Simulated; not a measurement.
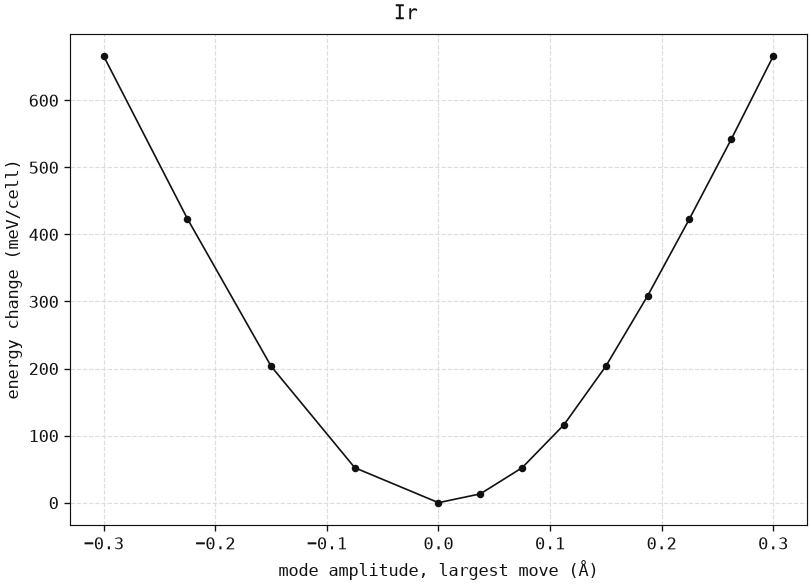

Calculation: a normal mode of the cell frozen into a crystal at growing amplitude, by plane-wave density functional theory with PAW datasets, free energies less that of the undisturbed cell; scalar-relativistic. Level: PBEsol, no spin polarisation.

- wave cutoff: 420 eV
- k mesh: 24×24×20
- occupations: Gaussian
- smearing width: 0.15 eV
- k shift: (0, 0, 0) (mesh steps)
- start: as given

The given structure:
```xyz
2
Lattice="0.0000 -1.9197 -1.9197 -1.9197 0.0000 -1.9197 1.9197 1.9197 -3.8394" Properties=species:S:1:pos:R:3 pbc="T T T"
Ir    0.0000    0.0000   -3.8394
Ir    0.0000    0.0000    0.0000
```

Displacement pattern for amplitude 1 (x, y, z for each atom, in the order of the cell):
| atom | x | y | z |
| --- | --- | --- | --- |
| Ir1 | −0.41 | −0.41 | −0.82 |
| Ir2 | 0.41 | 0.41 | 0.82 |

Figure. Energy change against mode amplitude for Ir, space group Fm-3m (No. 225).

The points at mode amplitude −0.225, −0.075, 0.15 and 0.3 follow from computed ones by symmetry.

The energy rises on both sides of the starting structure, which is therefore the lowest of these points. The energy change is 665.5 meV/cell at mode amplitude −0.3000 Å and 665.5 meV/cell at 0.3000 Å; the lowest computed point is at mode amplitude 0.0000 Å (0.0 meV/cell), in a single well. The phonon wavenumber is 115 cm⁻¹.

Keep in mind: reference crystal is not relaxed.

Time and hardware: 9 of the runs behind this (PBEsol single point; inputs of 2 atoms) took 18 to 25 s of wall time each (median 20 s), on 2 threads of Intel Xeon 6975P-C (Granite Rapids). Launch command: `dft run input.yaml --threads 2 --pin off --max-ram 5120MiB --backend cpu --events-out ev --progress --plain --runs-dir out`. The hosts were shared with other jobs. The program was a development build.
